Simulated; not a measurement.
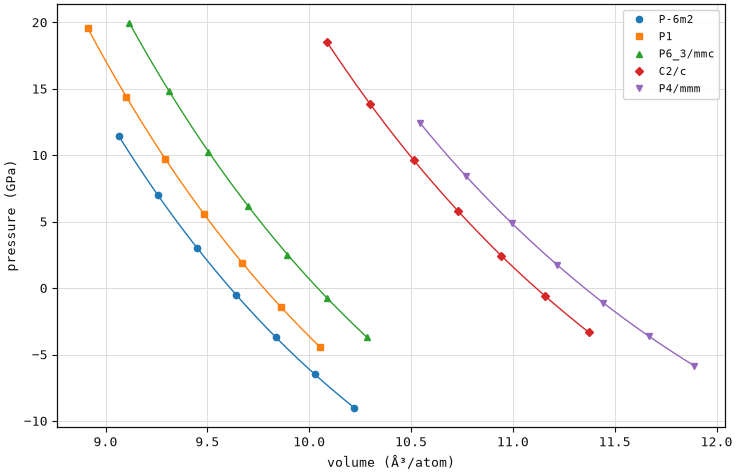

The plot gives the computed pressure against volume, with one curve for each structure, for CuO.

Computed with an electronic-structure code: all-electron LAPW DFT, no spin polarisation; energies at scaled volumes of the given cell, shape and fractions fixed, counted from the fit's minimum, third-order Birch-Murnaghan fit. Level: PBE.

| setting | value |
| --- | --- |
| occupations | Fermi–Dirac |
| smearing width | 0.05 eV |
| potentials | all electron LAPW, scalar relativistic |

Settings that differ: P-6m2: k mesh 11×11×10; P1: k mesh 10×10×6; P6_3/mmc: k mesh 10×10×6; C2/c: k mesh 9×9×5; P4/mmm: k mesh 7×7×7.

Tabulate the plotted points.

P-6m2:
| volume (Å³/atom) | pressure (GPa) |
| --- | --- |
| 9.06 | 11.47 |
| 9.26 | 7.00 |
| 9.45 | 3.02 |
| 9.64 | −0.53 |
| 9.84 | −3.69 |
| 10.03 | −6.50 |
| 10.22 | −9.01 |

P1:
| volume (Å³/atom) | pressure (GPa) |
| --- | --- |
| 8.91 | 19.56 |
| 9.10 | 14.39 |
| 9.29 | 9.75 |
| 9.48 | 5.61 |
| 9.67 | 1.90 |
| 9.86 | −1.42 |
| 10.05 | −4.40 |

P6_3/mmc:
| volume (Å³/atom) | pressure (GPa) |
| --- | --- |
| 9.12 | 19.94 |
| 9.31 | 14.84 |
| 9.51 | 10.27 |
| 9.70 | 6.19 |
| 9.89 | 2.53 |
| 10.09 | −0.74 |
| 10.28 | −3.67 |

C2/c:
| volume (Å³/atom) | pressure (GPa) |
| --- | --- |
| 10.09 | 18.56 |
| 10.30 | 13.84 |
| 10.51 | 9.61 |
| 10.73 | 5.83 |
| 10.94 | 2.43 |
| 11.16 | −0.60 |
| 11.37 | −3.33 |

P4/mmm:
| volume (Å³/atom) | pressure (GPa) |
| --- | --- |
| 10.54 | 12.41 |
| 10.77 | 8.44 |
| 10.99 | 4.90 |
| 11.22 | 1.74 |
| 11.44 | −1.09 |
| 11.67 | −3.61 |
| 11.89 | −5.85 |

Caveats: the atomic fractions, and in a volume scan the shape, are frozen while scaling, which makes layered, chain and framework solids too stiff.

Run times: 5 timed runs behind this (PBE equation of state; inputs of 2 to 6 atoms) took 4.2 to 21 min of wall time each (median 6.4 min), on 1 to 4 threads of various AMD EPYC and Arm Neoverse processors. The hosts were shared, and the program was a development build.
